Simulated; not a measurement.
Cs$_{2}$SnI$_{6}$

```xyz
36
Lattice="11.2826 0.0000 0.0000 0.0000 11.2826 0.0000 0.0000 0.0000 11.2826" Properties=species:S:1:pos:R:3 pbc="T T T"
Cs    2.8206    8.4619    8.4619
Cs    8.4619    2.8206    8.4619
Cs    8.4619    8.4619    2.8206
Cs    2.8206    2.8206    2.8206
Cs    2.8206    8.4619    2.8206
Cs    8.4619    2.8206    2.8206
Cs    8.4619    8.4619    8.4619
Cs    2.8206    2.8206    8.4619
Sn    0.0000    5.6413    5.6413
Sn    5.6413    0.0000    5.6413
Sn    5.6413    5.6413    0.0000
Sn    0.0000    0.0000    0.0000
I     2.7933    5.6413    0.0000
I     8.4346    0.0000    0.0000
I     8.4346    5.6413    5.6413
I     2.7933    0.0000    5.6413
I     0.0000    8.4346    0.0000
I     5.6413    2.7933    0.0000
I     5.6413    8.4346    5.6413
I     0.0000    2.7933    5.6413
I     5.6413    8.4892    0.0000
I     0.0000    2.8479    0.0000
I     0.0000    8.4892    5.6413
I     5.6413    2.8479    5.6413
I     8.4892    5.6413    0.0000
I     2.8479    0.0000    0.0000
I     2.8479    5.6413    5.6413
I     8.4892    0.0000    5.6413
I     0.0000    5.6413    2.7933
I     5.6413    0.0000    2.7933
I     5.6413    5.6413    8.4346
I     0.0000    0.0000    8.4346
I     0.0000    5.6413    8.4892
I     5.6413    0.0000    8.4892
I     5.6413    5.6413    2.8479
I     0.0000    0.0000    2.8479
```

Space group Fm-3m; a cell that goes back to a database of computed crystals (as listed there, or changed since), not necessarily the ambient phase.

Level of theory: DFT LDA, scalar-relativistic, plane waves, PAW.

**What can the converged valence pseudo-density and electron localisation function tell about the bonding?**

Sn–I (2.85 Å): ρ at the midpoint is about 0.37 e/Å³; the ELF peaks at about 0.70 in the valence shell of I, 1.2 Å from its nucleus, and is about 0.60 at the midpoint.
Cs–I (3.99 Å): the density is about 0.05 e/Å³ at the midpoint; the ELF peaks at about 0.80 in the valence shell of I, 1.3 Å from its nucleus, and drops to about 0.05 between the two atoms (no shared electron pair shows on this line).

**Does the calculation make it a metal, or give it a gap?**

It is metallic or semimetallic at this level of theory: no gap opens.

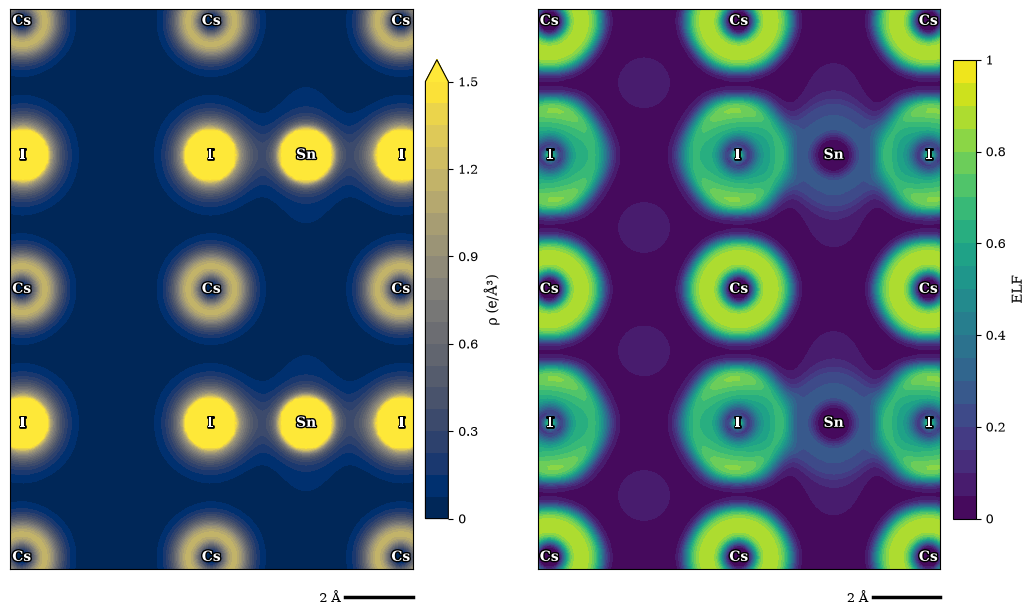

Computed valence pseudo-density and electron localisation function on the (101) plane of the conventional cell, in this order. 

The density is the valence pseudo-density of a PAW calculation; it isn't the true density close to the nuclei.

Run time: the LDA single point behind this (18 atoms in its input) took 9.2 s (wall time) on 4 threads of Intel Xeon 6975P-C (Granite Rapids), with a peak memory of 2.6 GiB. The command was `dft run input.yaml --threads 4 --pin off --max-ram 8192MiB --backend cpu --events-out ev --progress --plain --runs-dir out`. The host was shared with other jobs. The program was a development build.
